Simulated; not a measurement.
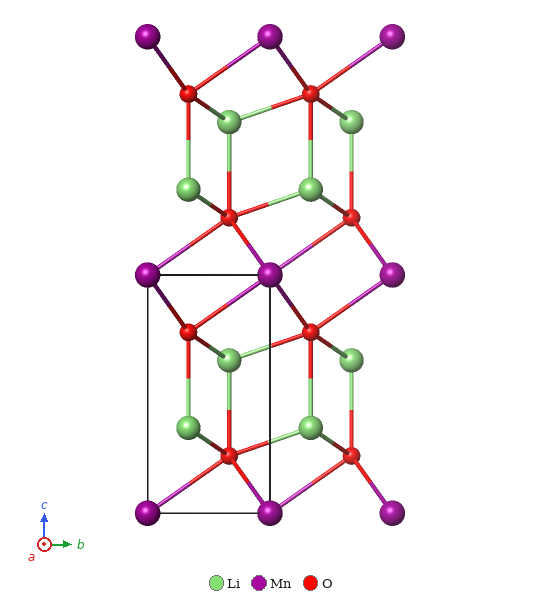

The picture looks along a close-packed row of the hexagonal mesh; c points upwards. Every atom sits on one of the three columns of the mesh; call them A, B, C in the order in which they first turn up. The sequence starts with the first layer at or above the cell's origin.

Li2MnO2. Coordinates: the geometry relaxed at fixed volume with the program, DFT PBE, scalar-relativistic, plane waves, PAW.

Q: List the layers of one repeat.

A: Mn(A) – O(B) – Li(C) – Li(B) – O(C) (five layers in 5.54 Å).

Q: How are the O layers alone stacked?

A: O layers alone: BC, the hexagonal close-packed type.

Q: Which positions between or in the O layers do the other atoms fill?

A: Li: two tetrahedral sites; Mn: one octahedral site (per hexagonal cell).

Time and hardware: the PBE fixed-volume relaxation behind this (5 atoms in its input) needed 3 min of wall time on one thread of Intel Xeon at 2.5 GHz (Skylake/Cascade Lake), with a peak memory of 0.53 GiB. The host was shared, and the program was a development build.
